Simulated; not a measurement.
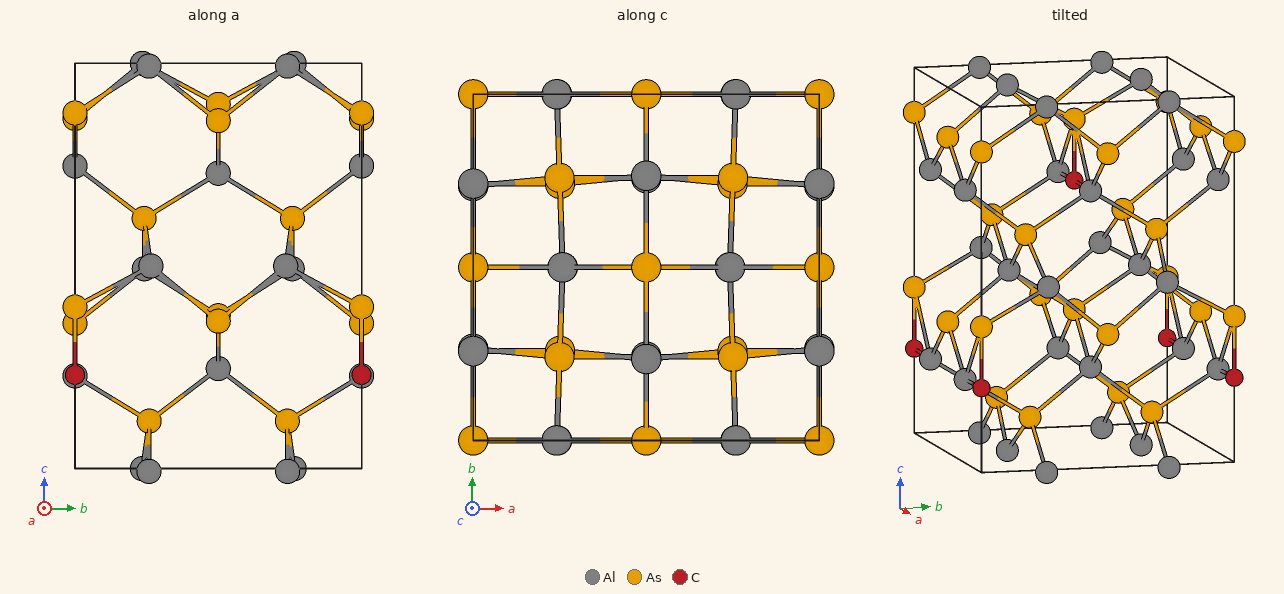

This ball-and-stick model is shown along the a axis, along the c axis and slightly off an axis. Lines trace the edges of the conventional unit cell.

The box has a = 8.03 Å, b = 8.03 Å, c = 11.35 Å, α = 90.00°, β = 90.00°, γ = 90.00°.

The composition is Al$_{8}$As$_{8}$C.

Which Bravais lattice does it have?

Answer. Body-centred orthorhombic.

What is the coordination of C?

Answer. Each C has two Al and one As in a T-shaped arrangement (about 1.9 Å to Al, 1.9 Å to As).

What extended units do the bonds make?

Answer. The bonds build a three-dimensional framework.

The structure was taken from a structure listed in the Materials Project, repeated into a supercell with a point defect put in. The cell was then strained or its atoms displaced on purpose. The atoms were relaxed in a fixed cell with the program, DFT PBEsol, scalar-relativistic, plane waves, PAW.

Cost: a run of the PBEsol relaxation behind this (17 atoms in its input) took 25 s on 4 threads of Intel Xeon 6975P-C (Granite Rapids), with a peak memory of 1.3 GiB. The host was shared, so the time is rough. The program was a development build.
